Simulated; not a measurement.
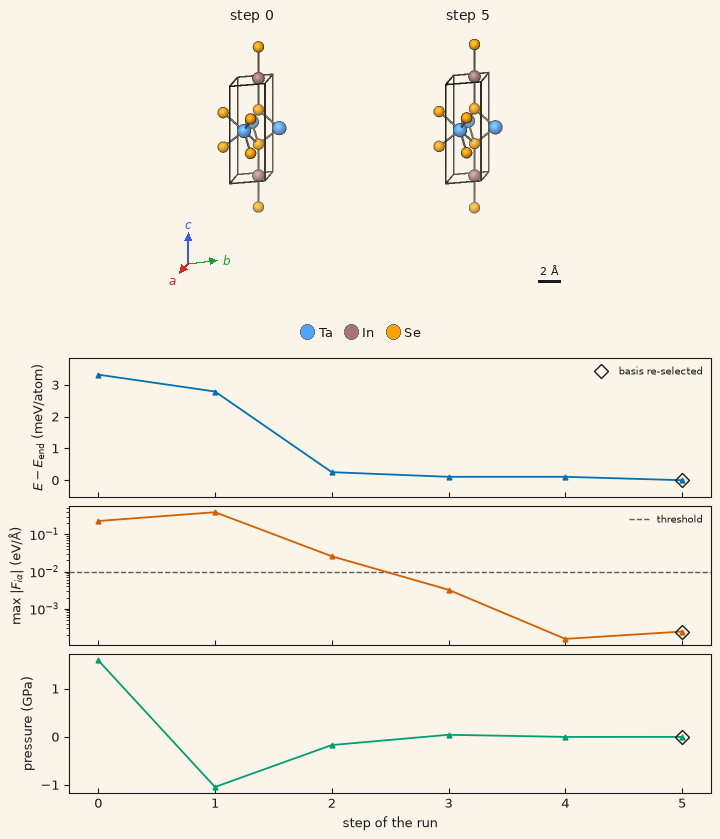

First and last geometry of a relaxation of crystalline TaInSe2 (set up in P-6m2), with the history of the run. A ball-and-stick model of the cell of the calculation, seen slightly off an axis.

All numbers below come from an electronic-structure code, DFT PBE, scalar-relativistic, plane waves, PAW.

Input file:
```yaml
crystal:
  lattice:
    - [3.44097924, 0.0, 0.0]
    - [-1.72048962, 2.97997546, 0.0]
    - [0.0, 0.0, 9.34789562]
  atoms:
    - { symbol: Ta, position: [0.66666669, 0.33333334, 0.5] }
    - { symbol: In, position: [0.33333334, 0.66666669, 0.0] }
    - { symbol: Se, position: [0.33333334, 0.66666669, 0.67707682] }
    - { symbol: Se, position: [0.33333334, 0.66666669, 0.32292321] }
basis:
  ecutwfc: 420
kpoints:
  mp_grid: { grid: [15, 15, 6] }
hamiltonian:
  xc: pbe
scf:
  occupations: { method: gaussian, width: 0.1 }
output:
  forces: true
  stress: true
  eigenvalues: true
relax:
  adjacent_minimum: "off"
  f_tol: 0.01
  max_steps: 80
  cell: { stress_tol: 0.05 }
```

Command:
```bash
dft run input.yaml --threads 1 --pin off --max-ram 2048MiB --backend cpu --events-out ev --progress --plain --runs-dir out
```

Read the history and describe the run.

Answer. It converged. Over 4 accepted moves (5 points after the start) the energy falls by 3.3 meV per atom. Largest force component: 0.23 eV/Å at the start, 0.00024 eV/Å at the end. The pressure goes from 1.59 to 0.00 GPa. The SCF was repeated once at an unchanged geometry on a basis and grid sized afresh for the cell, which shifted the energy by 0.1 meV per atom at most. The largest moves relative to the cell, 0.010 Å, are those of Se3 and Se4. Se4 goes along +c. In and Ta stay in place. The drawn cell changes as follows: a = b 3.441 → 3.449 Å (+0.2 %), c 9.348 → 9.516 Å (+1.8 %); the volume changes by +2.3 %. Some distances before and after: In2–Se3 3.019 → 3.083 Å, Ta1–Se3 2.586 → 2.602 Å. The space group stays P-6m2 (No. 187). The run took 95 s on 1 thread of Intel(R) Xeon(R) 6975P-C (Granite Rapids), on a shared host, peak memory 0.59 GiB.
